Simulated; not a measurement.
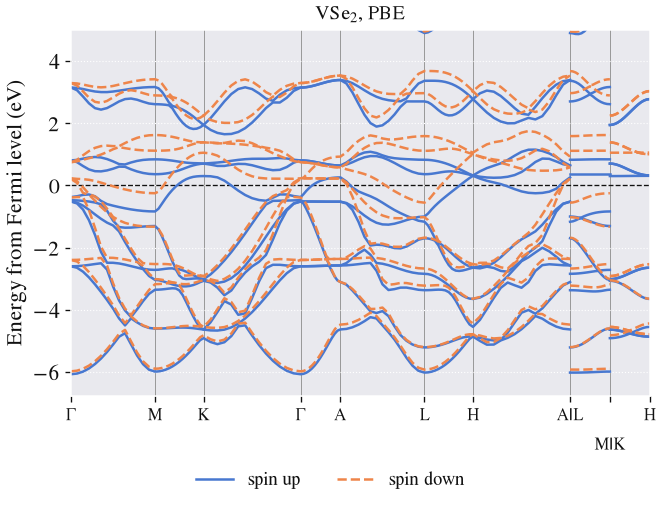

Band structure. Energies are counted from the Fermi level.

**Which Bravais lattice do the labels of the path belong to?**

A hexagonal (primitive) lattice: the path Γ–M–K–Γ–A–L–H–A|L–M|K–H runs through the special points of its Brillouin zone.

System: CdI2-type VSe2, space group P-3m1 (No. 164), 3 atoms in the cell.

Space group P-3m1 (No. 164). a = 3.355 Å, b = 3.355 Å, c = 6.134 Å, α = 90.00°, β = 90.00°, γ = 120.00°
| atom | site | symmetry | x | y | z |
| --- | --- | --- | --- | --- | --- |
| Se | 2d | 3m. | 0.6667 | 0.3333 | 0.7500 |
| V | 1a | -3m. | 0.0000 | 0.0000 | 0.0000 |

PBE, built-in PAW polarizable, collinear spin, ferromagnetic start, no spin-orbit coupling, 9×9×5 k mesh, 420 eV cutoff, Fermi-Dirac smearing of 0.05 eV.

**Is there a gap at the Fermi level?**

A metal: 1 spin-up and 3 spin-down bands cross the Fermi level along this path.

**Which levels at A lie nearest to the Fermi level?**

At A the nearest levels lie 0.53 eV below and 0.22 eV above the Fermi level.

The run ends ferromagnetic, with 0.69 μB a cell. Spin-orbit coupling is left out, which matters for Se. The magnetic state is the one that this start led to; another may lie lower.

The PBE band structure behind this (3 atoms in its input) took 11 s (wall time) on 2 threads of Arm Neoverse V2, with a peak memory of 0.5 GiB. The command was `dft run input.yaml --threads 2 --pin off --max-ram 5120MiB --backend cpu --events-out ev --progress --plain --runs-dir out`. The host was shared, so the time is rough. The program was a development build.
